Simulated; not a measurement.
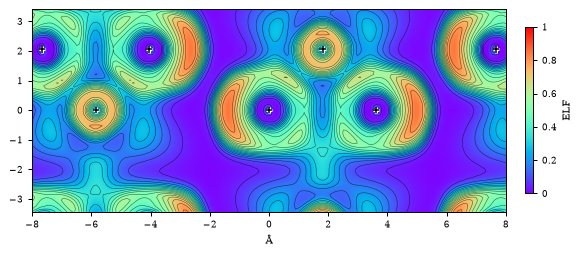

The ELF on a plane through atoms (crosses mark nuclei in the plane).

Computed with an electronic-structure code, DFT PBE, scalar-relativistic, plane waves, PAW.

Candidates:
A. ScAl₂, a = 7.59 Å, b = 7.59 Å, c = 7.59 Å, α = 90.00°, β = 90.00°, γ = 90.00°. Space group Fd-3m; a structure from a database of computed crystals, not necessarily the ambient phase.
B. Te₂Mo, a = 3.56 Å, b = 3.56 Å, c = 15.33 Å, α = 90.00°, β = 90.00°, γ = 120.00°. Space group P6₃/mmc; a structure from a database of computed crystals, not necessarily the ambient phase; computed without spin polarisation.

Which candidate gave the map?

Answer. Candidate B: Te₂Mo on the (110) plane of the conventional cell, which holds Te and Mo. Te–Mo (2.74 Å): the ELF peaks at about 0.65 in the valence shell of Te, 1.2 Å from its nucleus, and is about 0.55 at the midpoint.

Of two timed runs behind this (PBE cell relaxation; inputs of 6 atoms), the shorter took 21 s of wall time and the longer 25 s, on 1 to 8 threads of Arm Neoverse V1 or Intel Xeon Platinum 8488C (Sapphire Rapids). The hosts were shared, so the times are rough. The program was a development build.
